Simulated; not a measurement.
**Single-point calculation of Mo12Te23P (part 1 of 2)**

Mo12Te23P (defect cell, 36 atoms in the cell), computed with DFT PBE, scalar-relativistic, plane waves, PAW, spin-polarised.

The structure derives from an entry of the Crystallography Open Database. Figures and captions count atoms from 1; the log counts them from 0 in places.

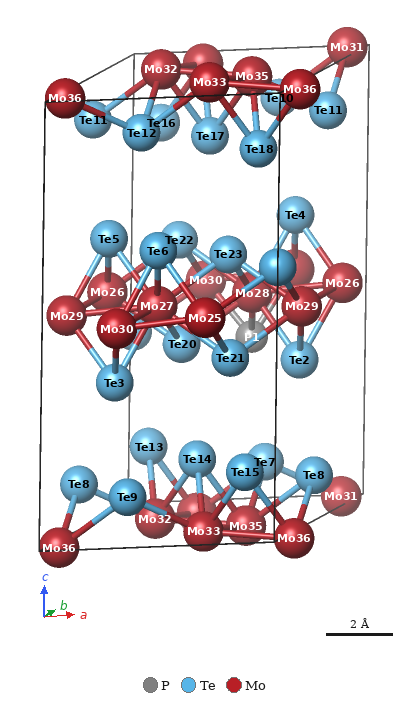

Fig. 1: The input geometry (ball-and-stick view of the cell of the calculation, seen slightly off an axis; atoms are numbered from 1 in the order of the input). An atom can appear more than once, as a periodic image. Near neighbours in the periodic cell (some may lie outside the picture): P has 3 Mo at 2.41 to 2.46 Å; Te has 3 Mo at 2.70 to 2.87 Å; Mo has 2 Mo at 2.79 to 2.89 Å, 1 P at 2.41 to 2.46 Å and 5 Te at 2.70 to 2.87 Å; Mo has 2 Mo at 2.84 to 2.89 Å and 6 Te at 2.70 to 2.85 Å.

**Summary**

```csv
quantity,value
outcome,converged
electrons treated,541
free energy,−220776.1793 eV
Fermi energy,12.285 eV
gap on the k-point mesh,none (metallic)
net moment of the cell,0.00 μB
integrated absolute moment,0.00 μB
largest force (length of the vector),0.015 eV/Å
hardware,"8 threads of Intel Xeon (Sapphire Rapids), 32 GiB of memory available, shared host"
wall time,75 s (CPU time 9.6 min)
peak memory,5.7 GiB
```

**Remarks**

Warnings of the run: no lower state was ruled out. The k-point mesh may be coarse for a cell of this size, so the results may not be converged.

**Input file**
```yaml
crystal:
  lattice:
    - [-6.33, 3.469, 0.0]
    - [-6.33, -6.938, 0.0]
    - [-0.946795, 0.0, 13.827624]
  atoms:
    - { symbol: P, position: [0.5535431132, 0.9025708909, 0.369911306] }
    - { symbol: Te, position: [0.8818829195, 0.5740675936, 0.3469808522] }
    - { symbol: Te, position: [0.2253456877, 0.2312801067, 0.3461279443] }
    - { symbol: Te, position: [0.7839499681, 0.7666779193, 0.6504935892] }
    - { symbol: Te, position: [0.1171173549, 0.4328239425, 0.64696215] }
    - { symbol: Te, position: [0.4519853522, 0.10206218, 0.6489690274] }
    - { symbol: Te, position: [0.6854306429, 0.7209924143, 0.1080174027] }
    - { symbol: Te, position: [0.0209589879, 0.3860242419, 0.1070231755] }
    - { symbol: Te, position: [0.3542097605, 0.0514277704, 0.1077735459] }
    - { symbol: Te, position: [0.6411177044, 0.9448725897, 0.895551883] }
    - { symbol: Te, position: [0.9748177386, 0.6114085129, 0.8960566763] }
    - { symbol: Te, position: [0.307098698, 0.2776683169, 0.8960684064] }
    - { symbol: Te, position: [0.1894908115, 0.7193388005, 0.1521820106] }
    - { symbol: Te, position: [0.5227332129, 0.386181871, 0.1529749242] }
    - { symbol: Te, position: [0.8521865219, 0.051339871, 0.1531248461] }
    - { symbol: Te, position: [0.1392179981, 0.9460867345, 0.8500129922] }
    - { symbol: Te, position: [0.4738071834, 0.6113102273, 0.8497981598] }
    - { symbol: Te, position: [0.8062750242, 0.2784236041, 0.8498656904] }
    - { symbol: Te, position: [0.0494110273, 0.8984592532, 0.3914030025] }
    - { symbol: Te, position: [0.3798797026, 0.5709623022, 0.3923747482] }
    - { symbol: Te, position: [0.7160618526, 0.2307660386, 0.391180734] }
    - { symbol: Te, position: [0.2882213596, 0.7701501266, 0.6049363209] }
    - { symbol: Te, position: [0.6237234858, 0.4372919227, 0.601109956] }
    - { symbol: Te, position: [0.9606215584, 0.1032080585, 0.6017250024] }
    - { symbol: Mo, position: [0.7030020195, 0.9758400277, 0.5082040925] }
    - { symbol: Mo, position: [0.0327064578, 0.6473000986, 0.5069252301] }
    - { symbol: Mo, position: [0.3719039254, 0.3105387171, 0.505274218] }
    - { symbol: Mo, position: [0.6303373019, 0.698769395, 0.4882175483] }
    - { symbol: Mo, position: [0.9694733852, 0.3576802685, 0.4871594731] }
    - { symbol: Mo, position: [0.3110951286, 0.0194781896, 0.4871374792] }
    - { symbol: Mo, position: [0.9619253202, 0.8544067812, 0.0110273942] }
    - { symbol: Mo, position: [0.2971351171, 0.5197322857, 0.0110207465] }
    - { symbol: Mo, position: [0.628041995, 0.1879635126, 0.0111252009] }
    - { symbol: Mo, position: [0.3655833217, 0.8099309129, 0.9911034938] }
    - { symbol: Mo, position: [0.7001065391, 0.4765799585, 0.9917436116] }
    - { symbol: Mo, position: [0.0308167472, 0.1437871163, 0.9923297563] }
magnetization:
  spin_polarized: true
basis:
  ecutwfc: 420
  fft_grid_basis: typed
kpoints:
  mp_grid: { grid: [2, 1, 1] }
hamiltonian:
  xc: pbe
  pseudopotentials: { kind: paw }
scf:
  occupations: { method: gaussian, width: 0.05 }
  n_extra_bands: 14
output:
  forces: true
  stress: false
  eigenvalues: true
  bader: false
  write_density: false
  volumetric_format: npy
  populations: true
  band_densities:
    - { e_range: [-0.25, 0.25] }
    - { e_range: [-1.2, 0.0] }
    - { e_range: [0.0, 1.2] }
  dos:
    e_range: [-30, 8]
    de: 0.02
    method: { smearing: { sigma: 0.03, scheme: gaussian } }
    projected: { site_lists: { Mo: [Mo], P: [P], Te: [Te] } }
checkpoint:
  read: start.run
  write: ck
  compress: false
  write_wavefunctions: false
  write_every: 100000
```

Launch command:
```bash
dft run input.yaml --threads 8 --pin off --max-ram 16384MiB --backend cpu --events-out ev --progress --plain --runs-dir out
```

**What the program printed**
```
Warning: checkpoint.read: spin seed differs: saved e83084d13946…, current 3be25e9ed831…; the loaded state replaces the seed-built initial guess (but the starting_ns of a DFT+U solve that opens without the state's occupation matrices), so the run may converge into the producing seed's basin, or, where the symmetry group that follows from this deck's starting moments and starting_ns does not hold the saved magnetisation, lose that magnetisation at its first build. Where atoms have moved since the state was saved, this difference can also decide whether moments are moved with them. A self-consistent run of this deck without the state starts from its starting moments and, under a DFT+U term, its starting_ns
scf.n_extra_bands = 14 over 271 filled bands (N_el = 541.0): the run solves 285 bands
Engine: dft, x86_64-unknown-linux-gnu
Pseudopotentials: kind: paw
Pseudopotential: P, paw, valence charge 5, recommended cutoff 420 eV (normal), P.paw
Pseudopotential: Te, paw, valence charge 16, recommended cutoff 420 eV (normal), Te.paw
Pseudopotential: Mo, paw, valence charge 14, recommended cutoff 420 eV (normal), Mo.paw
Functional definition: PBE
  parameter kappa = 0.804
  parameter beta = 0.06672455060314922
  exchange = pbe_x(kappa = kappa, mu = beta*pi^2/3)
  correlation = pbe_c(beta = beta)
Crystal: 36 atoms, lattice volume = 910.913 Å³
Basis set: ecut = 420 eV, 17775 PW (Γ), exchange–correlation on 100×128×192 points (8 copies of the dense FFT grid, shifted against one another)
Bands: 285, of which v1, the nominal top of the filled ones, is band 271 counted from 1 (270 counted from 0)
Symmetry: 1 space group operations
Space group: P1 (ITA 1), of the structure as read, at distance tolerance 9.7e-5 Å
k-points: 2
Non-local potential: P, projectors of the file, l = 0: 2, l = 1: 2, l = 2: 2
Non-local potential: Te, projectors of the file, l = 0: 2, l = 1: 2, l = 2: 2, l = 3: 2
Non-local potential: Mo, projectors of the file, l = 0: 3, l = 1: 2, l = 2: 2, l = 3: 1
PAW form: soft (Blöchl's): semilocal exchange-correlation on the pseudo side does not see the compensation charge
PAW one-centre angular grid: P, 110 points (default); XC on 64 Gauss nodes
PAW one-centre angular grid: Te, 590 points (default); XC on 64 Gauss nodes
PAW one-centre angular grid: Mo, 590 points (default); XC on 64 Gauss nodes
Initial density: read from a saved state, or passed on in memory by an earlier SCF of this step, an earlier step, the calling program or the single point that the run made first
Stability of the state it starts from, as read at its close in the collinear treatment: not read negative (Ritz values of 1 − χ₀K, real part plus size of imaginary part, from 0.96 to 1.1, by its mixing steps under no symmetry); its run was given moments
Initial wavefunctions: pseudopotential atomic-orbital guess
Functional: x = pbe(κ = 0.804, μ = 0.2195149727645171), c = pbe(β = 0.06672455060314922)
iter 1 solved again at ethr=7.09e-8 eV; its pass at ethr=3.10e-3 eV (dr2=3.84e-4 eV) is discarded
SCF iter   1: F=—  HF=-220776.179315 eV  |F-HF|=—  |Δ(HF+E_count)|=         —  Δρ=7.48e-7 (↑7.47e-7 ↓7.48e-7)  dr2=4.99e-8  dr2_m=5.10e-13  M=-0.000 μB ∫|m|=0.000 μB  β_m=0.30  ethr=7.09e-8  ⟨swp⟩=4.0  Hψ=7916  notcnv=0
eigensolver tolerance schedule: the retry pair's looser diagonalisation over-reported the residual by 7686.35 of it (diagonalisation noise at 0.21 of the residual, at the tolerance the schedule requests for it); recorded, not acted on — ethr = c·dr2/N_el stays at c = 1.0e-1
preconditioner: auto → Resta (q_TF=auto, 2.501 Å⁻¹)  ε∞=11.6  [insulator: Δε(μ)=0.117 eV  Ē_g=5.531 eV  σ=0.050 eV  W_gap=0.90  n_scr=236 (ndim 8)  ℏωp=18.0 eV  f_vac=0.027  D(μ)=5.71/eV (n_scr^D=20)  ε∞_Penn≈11.6]
spin=Collinear: Resta preconditioning applied to the charge; magnetization (m = ρ↑ − ρ↓) channel mixes plain (no charge-response kernel on spin).
SCF iter   2: F=—  HF=-220776.179336 eV  |F-HF|=—  |Δ(HF+E_count)|=   2.10e-5  Δρ=3.04e-7 (↑3.03e-7 ↓3.04e-7)  dr2=6.97e-9  dr2_m=2.05e-13  M=-0.000 μB ∫|m|=0.000 μB  β_m=0.32  ethr=9.23e-12  ⟨swp⟩=7.5  Hψ=5058  notcnv=0
SCF iter   3: F=-220776.179336 eV  HF=-220776.179336 eV  |F-HF|=2.91e-10  |Δ(HF+E_count)|=  3.49e-10  Δρ=1.98e-7 (↑1.97e-7 ↓1.98e-7)  dr2=2.36e-9  dr2_m=1.34e-13  M=-0.000 μB ∫|m|=0.000 μB  ethr=1.29e-12  ⟨swp⟩=1.0  Hψ=2634  notcnv=0
SCF 1 converged in 3 iterations: F = -220776.179336 eV  dr2 = 2.36e-9
  greatest PAW one-centre occupation: 0.998 electrons in one spin orbital (limit 2), on the Mo atom at site 27 (counted from 0), in its partial waves of l = 0
NSCF: frozen V_eff on 2 k-points
SCF converged after 3 iterations
Stability not told: four more passes, on both sides of the state, did not bear out a value that the check read (what they give back stands 9.7e-2 off what the trial steps together say and has a step dependence of 7.9e-5, where 9.0e-2 is allowed for the two together; they point to 9.0e-1, and to 8.1e-1 with those two taken off, where more than the noise floor of 2.4e-5 is asked); the value that it reports is 4.4e-1: no lower mode is shown, and none is ruled out
Magnetization: -0.0000 μB (270.5000 up, 270.5000 down)
Absolute magnetization: 0.0000 μB (∫|ρ↑−ρ↓|, with the PAW one-centre terms)
Spin contamination: 0.0000 ħ² per cell (⟨S²⟩ above its minimum at these occupations)
Per-site moments (μB) at R_I (Å): [(4.3960661282635684e-8, 0.9955316655680684), (-8.630997637050522e-9, 1.1131261266994676), (-2.7422745559908747e-9, 1.117649798120242), (7.1913350500433846e-9, 1.1120440046238298), (-2.6133441653959613e-8, 1.1161343158511392), (7.990003253590282e-9, 1.1122326892718568), (-1.5035072112129695e-9, 1.1714031066502646), (-5.242162700469053e-9, 1.1631368062673462), (-3.7652332802981866e-9, 1.1667017151162145), (-7.222159920498701e-9, 1.1670208540253921), (-1.1262387679527635e-9, 1.1647601192191746), (-7.605322730156606e-9, 1.1634078788467836), (-2.2032068701075767e-9, 1.115103338367794), (-9.124409964221558e-10, 1.1136265409828008), (-3.506003112659191e-9, 1.1150137365819832), (1.0151536864167562e-9, 1.114151505254983), (-2.249953351785096e-9, 1.1160372838329726), (-2.665673309044986e-10, 1.1153356814518098), (1.1581216165822544e-10, 1.159820060493793), (-2.238314007493232e-9, 1.1618080977887766), (-1.2322601214504097e-8, 1.166221139410326), (1.2009668137624358e-8, 1.1648513673925385), (-4.3669749824020375e-9, 1.162475654872077), (-5.598873545458404e-10, 1.1629074184741235), (-6.850206044237547e-8, 1.0130145633105456), (1.263672049033792e-7, 1.1120440046238298), (1.0568042616998051e-7, 1.117234772774833), (-2.1263419190844858e-7, 1.008610438855155), (2.7361246336478126e-7, 1.1161343158511392), (-1.9797049458072336e-7, 0.9955316655680684), (1.6502805489727692e-8, 1.115103338367794), (-2.416894762315128e-9, 1.1136265409828008), (5.324021583907493e-8, 1.1150137365819832), (1.1762620966591226e-8, 1.114151505254983), (-1.5988994201012082e-8, 1.1160372838329726), (-3.0437752548275035e-8, 1.1153356814518098)]
Free energy (F): -220776.179336 eV
Harris-Foulkes:  -220776.179336 eV  (|F-HF|=2.91e-10)
Internal energy: -220776.172194 eV  (E = F + TS)
E sigma→0 (E₀):  -220776.175765 eV
Entropy (-TS):   -0.007142 eV (-0.198 meV/atom)
Fermi energy:    12.284758 eV
--- Per-component energies (eV) ---
  E_band       = -6892.607695
  E_kinetic    = 9525.114732
  E_local      = -44990.809349  (includes V_loc(G=0)·N_el)
  E_nonlocal   = -5378.557990
  E_hartree    = 24822.707817
  E_xc         = -5125.842506
  E_vxc        = -5209.946525  (∫ρ·V_xc dr)
  E_paw        = -146225.962534  (= ΣΔE_a)
  E_vpaw       = -10483.819365  (= ΣTr[D̂ρ^β])
  E_aug_tail   = -0.003661  (compensation charges beyond the density's cutoff)
  E_ewald      = -53402.818704
  E_smearing   = -0.007142  (= −TS)
  E_closure    = 0.000000  (closes the sum)
  Σ components = -220776.179336   (vs F -220776.179336, Δ=0.00e0)
--- Forces (eV/Å), atoms counted from 1 ---
  atom   1  P     -0.00523010    -0.00390898     0.00843960
  atom   2  Te     0.00381328    -0.00336229     0.00296330
  atom   3  Te     0.00164862     0.01041129    -0.00097771
  atom   4  Te     0.00095039    -0.00529385     0.00525906
  atom   5  Te     0.00269384     0.00004150    -0.00007018
  atom   6  Te     0.00351221     0.00297668     0.00269038
  atom   7  Te     0.00343293     0.00320765     0.00293701
  atom   8  Te     0.00851561    -0.00240219     0.00632603
  atom   9  Te     0.00154738    -0.00378732     0.00932773
  atom  10  Te    -0.00152374    -0.00093798    -0.00284712
  atom  11  Te     0.00034222     0.00221499     0.00104775
  atom  12  Te     0.00003018    -0.00191280    -0.00003206
  atom  13  Te    -0.00285881    -0.00158680     0.00351951
  atom  14  Te    -0.00053223    -0.00088650     0.00338700
  atom  15  Te     0.00052438    -0.00342930     0.00680084
  atom  16  Te     0.00170251    -0.00040209    -0.00321836
  atom  17  Te     0.00224139    -0.00238672    -0.00305038
  atom  18  Te     0.00122017     0.00017964    -0.00397325
  atom  19  Te     0.00087445    -0.00434042    -0.01392605
  atom  20  Te    -0.00207786     0.00124931    -0.00447398
  atom  21  Te    -0.00357034    -0.00170674    -0.00806592
  atom  22  Te     0.00076653     0.00112116     0.00087986
  atom  23  Te    -0.00779529    -0.00069790    -0.00031434
  atom  24  Te     0.00178648     0.00001066     0.00366915
  atom  25  Mo     0.00057769    -0.00168946    -0.00540904
  atom  26  Mo    -0.00038611     0.00643831     0.00476702
  atom  27  Mo     0.00358950     0.00092119    -0.00128606
  atom  28  Mo     0.00331046     0.00548181     0.00126516
  atom  29  Mo    -0.00703918    -0.00514481     0.00376767
  atom  30  Mo    -0.00418706     0.00453820     0.00460383
  atom  31  Mo    -0.00142021     0.00033621    -0.00744134
  atom  32  Mo    -0.00730683     0.00197259    -0.00616387
  atom  33  Mo     0.00038430     0.00509537    -0.00333150
  atom  34  Mo     0.00211135    -0.00017000    -0.00099467
  atom  35  Mo    -0.00247513    -0.00485624    -0.00251827
  atom  36  Mo     0.00082702     0.00270682    -0.00356393
  max |Σ_I F_I| component: 7.14e-6 eV/Å
--- Band table (eV) ---
```
